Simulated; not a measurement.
System: fluorite-type ZrO2, space group Fm-3m (No. 225), 3 atoms in the primitive cell, relaxed with r2SCAN; cubic a = 5.089 Å. Starting point: PBE, built-in PAW set, no spin polarisation, no spin-orbit coupling, 6×6×6 k mesh, 420 eV cutoff, fixed occupations. Many-body step: G0W0 with empty bands 98, screening cutoff 120 eV and frequency treatment contour deformation.

In PBE the smallest gap over these k points is 3.36 eV, with direct gaps of 3.80 eV at X, 3.89 eV at Γ and 5.64 eV at L.

What does G0W0 give?

Answer. Over the k points that were corrected, the smallest gap goes from 3.36 eV in PBE (X to Γ) to 4.70 eV in G0W0 (X to Γ), a change of +1.34 eV (+40 %). Counted from the valence top, the lowest empty level moves by +1.28 eV at X, +1.34 eV at Γ and +1.41 eV at L; over the 14 points that were corrected the shifts run from +1.28 to +1.42 eV: a spread of 0.14 eV on a mean of 1.36 eV, so one scissor shift describes this level well. The top filled level also moves against the valence top, by −0.20 eV at L. The quasiparticle weight (renormalisation factor) lies between 0.75 and 0.80 for the top filled and first empty levels.

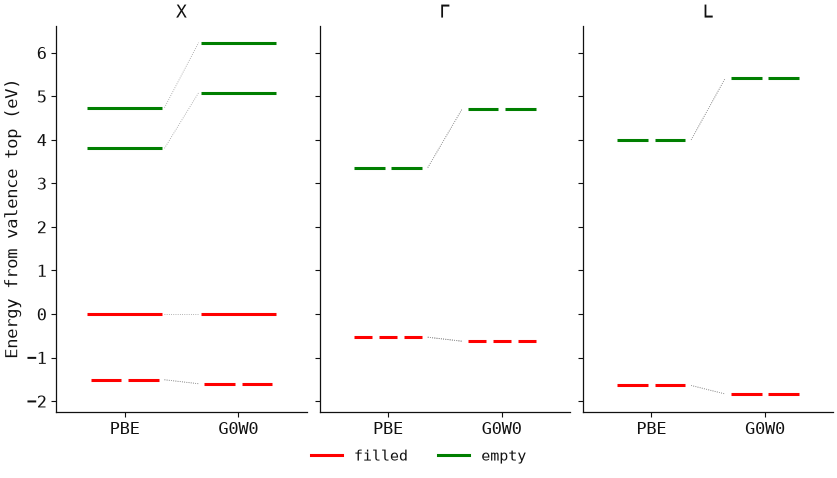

Levels at X, Γ and L in PBE and in G0W0, each set counted from its own valence top. Degenerate partners of corrected states are drawn at the same energy.

| k point | PBE direct gap (eV) | G0W0 direct gap (eV) |
| --- | --- | --- |
| X | 3.80 | 5.08 |
| Γ | 3.89 | 5.32 |
| L | 5.64 | 7.25 |

The k mesh is thin for GW. The usual form of ZrO2 is monoclinic (baddeleyite). Bands, cutoffs and mesh are finite, so these values aren't at the basis limit.

Cost: the run behind this (3 atoms in its input) took 28 s on 2 threads of Arm Neoverse V2. The command was `dft run input.yaml --threads 2 --pin off --max-ram 2211MiB --backend cpu --events-out ev --progress --plain --runs-dir out`. The host was shared, so the time is rough. The program was a development build.
